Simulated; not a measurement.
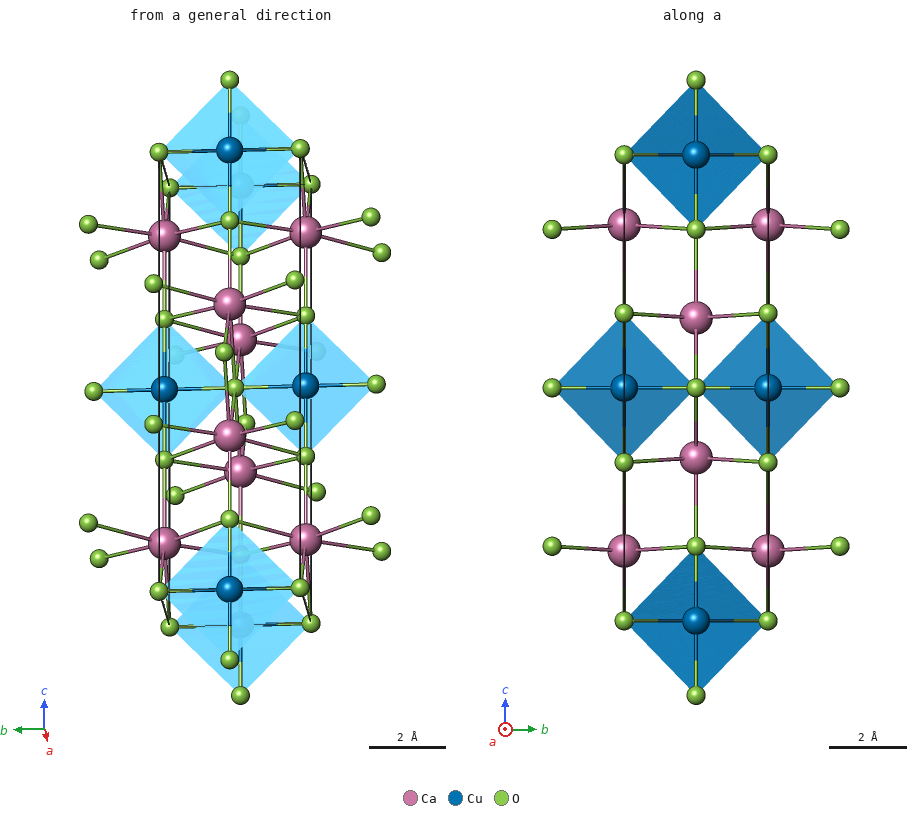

A polyhedral rendering, viewed from a general direction and along the a axis. The frame is the conventional unit cell; atoms at its boundary are shown with their periodic copies. Some atoms of the next cells are drawn as well.

Cell parameters: a = 3.26 Å, b = 3.78 Å, c = 12.24 Å, α = 90.00°, β = 90.00°, γ = 90.00°.

The composition is Ca₂CuO₃.

> Identify the Bravais lattice.

Body-centred orthorhombic.

> State the space group and its number.

Immm (No. 71), with Ca on 4j, Cu on 2d, O on 4j and O on 2a.

> What does the coordination shell of Cu look like?

Four O in a square planar arrangement at about 1.9 to 2.0 Å.

> Which atoms are bonded to Ca?

Seven O at about 2.3 to 2.5 Å.

> What extended units do the bonds make?

With all bonds counted the structure is a three-dimensional framework. Leaving out the bonds to Ca, what remains is CuO3 chains along [010].

> Describe the polyhedral units and how they are joined.

The polyhedra are CuO4 squares; they share corners.

The model was built from a structure as deposited in the Crystallography Open Database. Earlier steps of the study may have refined or changed the cell and positions. It was set up as input for a calculation with the program.

The PBE+U cell relaxation behind this (6 atoms in its input) was stopped at its time limit after 7.5 min of wall time on one thread of Arm Neoverse V2, with a peak memory of 2.2 GiB. The command was `dft run input.yaml --threads 1 --pin off --max-ram 2560MiB --backend cpu --events-out ev --progress --plain --runs-dir out`. The host was shared with other jobs. The program was a development build.
